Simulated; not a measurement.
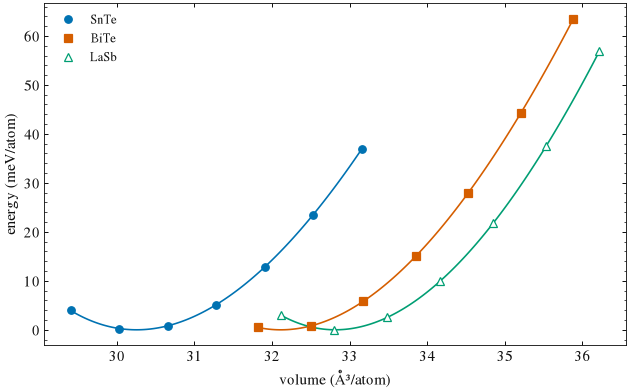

The figure shows the energy against volume, with one curve for each compound, for BiTe, LaSb and SnTe (all in space group Fm-3m (No. 225)).

Method: all-electron LAPW DFT, no spin polarisation; energies at scaled volumes of the given cell, shape and fractions fixed, counted from the fit's minimum, third-order Birch-Murnaghan fit. Level: LDA.

- k mesh: 7×7×7
- occupations: Fermi–Dirac
- smearing width: 0.05 eV
- potentials: all electron LAPW, scalar relativistic

Q: Order the curves by fitted equilibrium volume, smallest first.

A: SnTe 30.255, BiTe 32.114, LaSb 32.816 Å³/atom.

Q: Order the curves by fitted bulk modulus, smallest first.

A: SnTe 50.2, BiTe 56.3, LaSb 61.5 GPa.

Note: spin-orbit coupling left out, heavy elements (BiTe).

Time and hardware: 3 timed runs behind this (LDA equation of state; inputs of 2 atoms) needed 38 to 64 s of wall time each, on 1 to 2 threads of AMD EPYC 7571 or Arm Neoverse V2. The hosts were shared, and the program was a development build.
